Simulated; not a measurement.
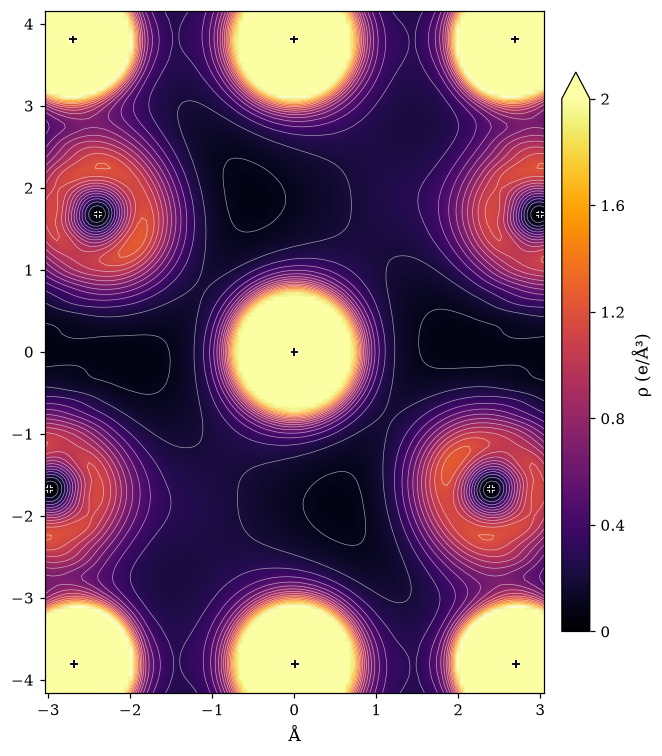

The valence charge density (pseudo) on a plane through atoms (crosses mark nuclei in the plane).

All numbers below come from an electronic-structure code, DFT PBE, scalar-relativistic, plane waves, PAW.

Candidates:
A. Si, a = 5.47 Å, b = 5.47 Å, c = 5.47 Å, α = 90.00°, β = 90.00°, γ = 90.00°. Space group Fd-3m.
B. InCo$_{6}$Sn$_{3}$S$_{4}$, a = 5.39 Å, b = 5.39 Å, c = 7.62 Å, α = 90.00°, β = 90.10°, γ = 90.00°. Space group P2/m; a generated structure, not necessarily the stable one; spin-polarised.

> Which system is this?

Candidate B: InCo$_{6}$Sn$_{3}$S$_{4}$ on the (010) plane of the conventional cell, which holds Co, In, Sn and S. Co–S (2.16 Å): ρ is about 0.69 e/Å³ halfway. In–S (2.92 Å): ρ is about 0.2 e/Å³ halfway.

Of two timed runs behind this (PBE cell relaxation), the shorter took 1.9 s of wall time and the longer 8.7 min, on 2 to 8 threads of AMD EPYC 7B13 (Zen 3) or Intel Xeon at 2.1 GHz (Emerald Rapids). Shared hosts; development build.
